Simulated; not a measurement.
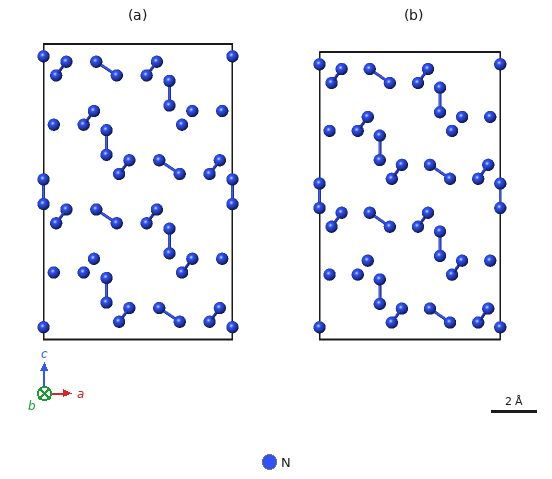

The structure of a crystal of N (built on the database structure type) before (left) and after (right) a relaxation, at one scale.

The picture is a ball-and-stick view of the conventional cell (3 times the calculation's cell), seen along the b axis. Lengths and directions refer to the drawn axes.

The calculation used DFT, r2SCAN+rVV10, plane waves, PAW. (plane-wave cutoff 500 eV; k-point mesh 4 × 4 × 4; occupations fermi dirac; smearing width 0.02 eV; no spin polarisation; cell and atoms relaxed; force threshold 0.005 eV/Å)

### Summarise the run.

The largest moves relative to the cell, 0.018 Å, are those of N atoms. The volume changes by −11.0 %, with a = b 9.743 → 9.322 Å (−4.3 %), c 13.206 → 12.845 Å (−2.7 %). Near-neighbour distances that change, for instance: N–N 1.102 → 1.094 Å. The space group stays R-3c (No. 167). After 9 accepted moves (17 points after the start) the energy has fallen by 4.7 meV per atom. The largest force component goes from 1.2 to 0.0035 eV/Å. The pressure goes from −1.79 to 0.01 GPa. The line search rejected the trial steps at points 9, 10, 12, 13, 14, 15 of the run, counted from 0. At 2 points the geometry stayed and the basis and grid were re-selected for the new cell (energy shift of 1.0 meV per atom at most each time). Cost: 2.1 min on 1 × NVIDIA H100 80GB HBM3 with 2 threads of AMD EPYC 7R13 Processor (Zen 3), with other jobs on the host, peak memory 1.3 GiB.
